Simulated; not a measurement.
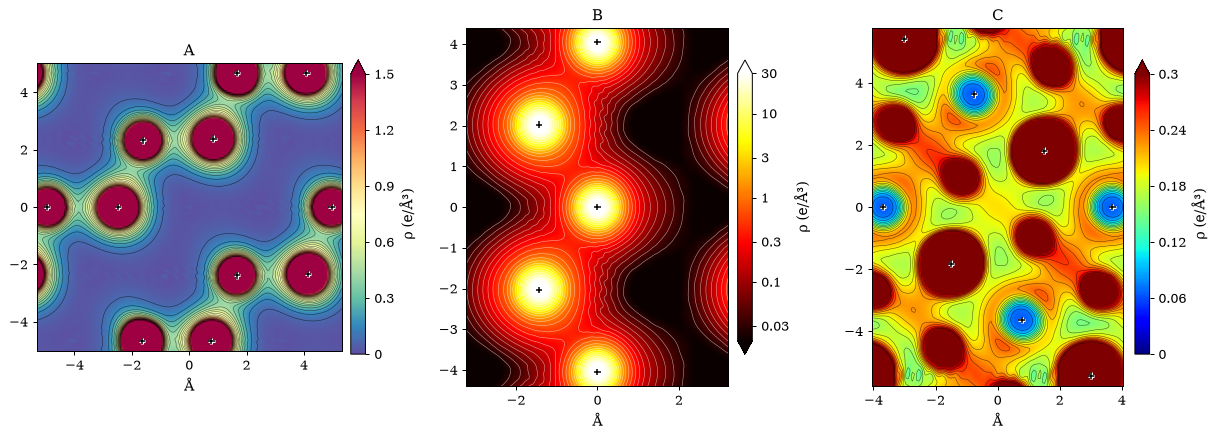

The valence pseudo-density of 3 systems, each on a plane through atoms (crosses mark nuclei in the plane).

These are results of DFT PBE, scalar-relativistic, plane waves, PAW, not measurements.

System 1: ZnSe, the (011) plane of the conventional cell. Space group F-43m; a cell that goes back to a database of computed crystals (as listed there, or changed since), not necessarily the ambient phase.

```cif
data_structure
_symmetry_space_group_name_H-M 'P 1'
_symmetry_Int_Tables_number 1
_cell_length_a 5.7318
_cell_length_b 5.7318
_cell_length_c 5.7318
_cell_angle_alpha 90.000
_cell_angle_beta 90.000
_cell_angle_gamma 90.000
_cell_volume 188.31
loop_
_atom_site_label
_atom_site_type_symbol
_atom_site_fract_x
_atom_site_fract_y
_atom_site_fract_z
_atom_site_occupancy
Zn1 Zn 0.50000 0.50000 0.00000 1
Zn2 Zn 0.00000 0.50000 0.50000 1
Zn3 Zn 0.00000 0.00000 0.00000 1
Zn4 Zn 0.50000 0.00000 0.50000 1
Se1 Se 0.75000 0.75000 0.25000 1
Se2 Se 0.25000 0.75000 0.75000 1
Se3 Se 0.25000 0.25000 0.25000 1
Se4 Se 0.75000 0.25000 0.75000 1
```

System 2: Zn₁₅FeSe₁₆ (cell charge −1, with a compensating background) (cell with a defect), the (011̄) plane of the calculation cell. Spin-polarised.

System 3: Ti₁₇Al₆Cu (cell with a defect), the (11̄0) plane of the calculation cell. Computed without spin polarisation.

> Which map belongs to which system?

Panel A is system 2, Zn₁₅FeSe₁₆: the plane holds Fe, Zn and Se. Fe–Se (2.43 Å): ρ at the midpoint is about 0.46 e/Å³. Panel B is system 1, ZnSe: the plane holds Zn and Se. Zn–Se (2.48 Å): ρ at the midpoint is about 0.44 e/Å³. Panel C is system 3, Ti₁₇Al₆Cu: the plane holds Cu, Ti and Al.

Wall time of the runs: PBE cell relaxation (2 atoms), 6.2 s on 4 threads of Intel Xeon Platinum 8488C (Sapphire Rapids); PBE relaxation (2 runs, 24 to 32 atoms), 3.1 to 5.8 min each on 4 threads of Arm Neoverse V2. Launch command: `dft run input.yaml --threads 4 --pin off --max-ram 10240MiB --backend cpu --events-out ev --progress --plain --runs-dir out`. Each time covers all that its run computed. The hosts were shared, and the program was a development build.
